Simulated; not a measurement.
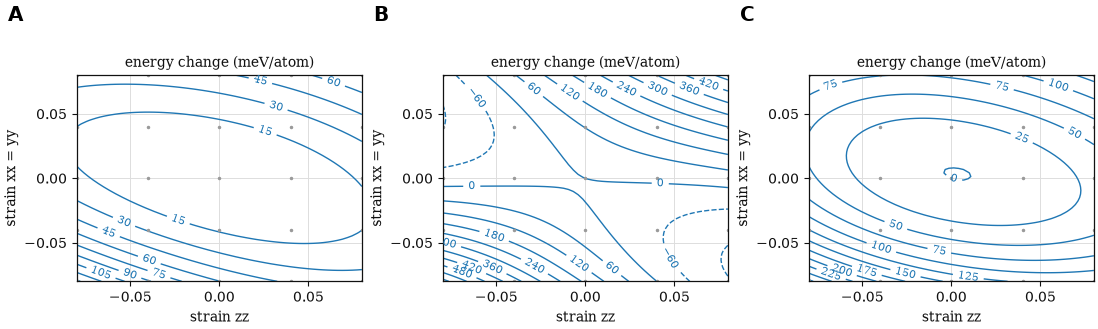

Each panel shows the map of the energy change over strain zz and strain xx = yy for one of these solids: Nb, Fm-3m (No. 225), 18.9 Å³/atom; RbAu, Pm-3m (No. 221), 34.4 Å³/atom; SrCl₂, Fm-3m (No. 225), 28.2 Å³/atom.

Computed with an electronic-structure code: biaxial strain in the xy plane and strain along z of a crystal, fractional coordinates fixed, by plane-wave density functional theory with PAW datasets, free energies less that of the undisturbed cell, pressure positive in compression. Level: r2SCAN, no spin polarisation.

> Match the panels to the solids.

A is RbAu (energy change from 0 meV/atom to 138 meV/atom); B is Nb (energy change from −122 meV/atom to 620 meV/atom); C is SrCl₂ (energy change from 0 meV/atom to 281 meV/atom).

For Nb, limits of the calculation: reference crystal is not relaxed.

For RbAu, limits of the calculation: gap closes along the scan on a mesh chosen for the insulator; reference crystal is not relaxed.

For SrCl₂, limits of the calculation: reference crystal is not relaxed.

Run times: 75 of the runs behind this (r2SCAN single point) took 4.5 to 25 s of wall time each (median 12 s), on one thread of various Arm Neoverse processors. The hosts were shared, so the times are rough. The program was a development build.
